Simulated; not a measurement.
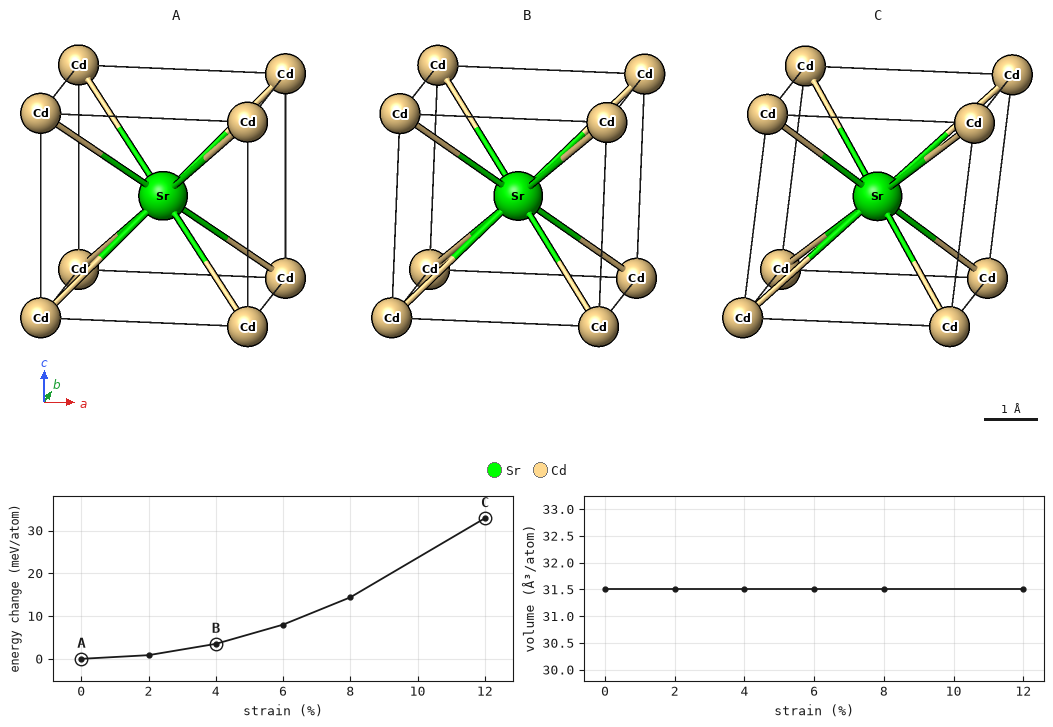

Members of a series of calculations on crystalline SrCd (set up in Pm-3m), marked on the first curve. A ball-and-stick model of the cell of the calculation, seen slightly off an axis.

Theory: DFT PBEsol, scalar-relativistic, plane waves, PAW. (plane-wave cutoff 420 eV; k-point mesh 14 × 14 × 14; occupations gaussian; smearing width 0.1 eV; no spin polarisation)

### Which kind of strain is it, and how does the structure respond?

Shear of c along a, cell held, atoms relaxed. A (strain 0.0 %): energy change 0.0 meV/atom, volume 31.52 Å³ per atom. B (strain 4.0 %): energy change 3.5 meV/atom, volume 31.52 Å³ per atom. C (strain 12.0 %): energy change 32.9 meV/atom, volume 31.52 Å³ per atom. The rest compares A with C. The drawn cell changes at constant volume: a = b unchanged at 3.980 Å, c 3.980 → 4.008 Å (+0.7 %), β 90.0° → 83.2°. Near-neighbour distances before and after: Cd–Sr 3.447 → 3.314 to 3.590 Å.

Time and hardware: 6 of the runs behind this (PBEsol single point; inputs of 2 atoms) needed 1.9 to 36 s of wall time each (median 26 s), on one thread of AMD EPYC 9R45 (Zen 5) or Intel Xeon Platinum 8488C (Sapphire Rapids). The hosts were shared, so the times are rough. The program was a development build.
